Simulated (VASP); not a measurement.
SbAs (space group R-3m, No. 166). Coordinates: an entry of the Crystallography Open Database, as set up for an electronic-structure calculation.

Space group R-3m:H (No. 166). a = 4.025 Å, b = 4.025 Å, c = 10.837 Å, α = 90.00°, β = 90.00°, γ = 120.00°

| atom | site | symmetry | x | y | z |
| --- | --- | --- | --- | --- | --- |
| Sb | 3b | -3m | 0.3333 | 0.6667 | 0.1667 |
| As | 3a | -3m | 0.0000 | 0.0000 | 0.0000 |

Describe the stacking along c, with columns A (0, 0), B (1/3, 2/3), C (2/3, 1/3) of the hexagonal mesh.

As(A) – Sb(B) – As(C) – Sb(A) – As(B) – Sb(C) (six layers in 10.84 Å).

As and Sb layers alone: ABCABC, the cubic type.

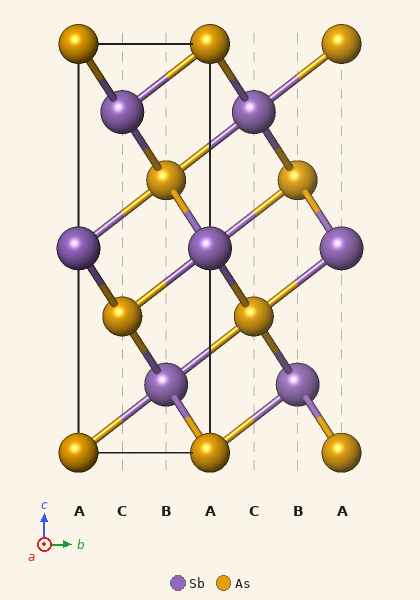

The picture looks along a close-packed row of the hexagonal mesh; c points upwards. The dashed lines mark the three columns A (0, 0), B (1/3, 2/3) and C (2/3, 1/3). The sequence starts with the first layer at or above the cell's origin.

The PBE single point behind this (2 atoms in its input) needed 15 s of wall time on one MPI rank of Intel Xeon 6975P-C (Granite Rapids). The command was `mpirun -np 1 vasp_std > vasp.out`. The host was shared with other jobs, which can slow a run.
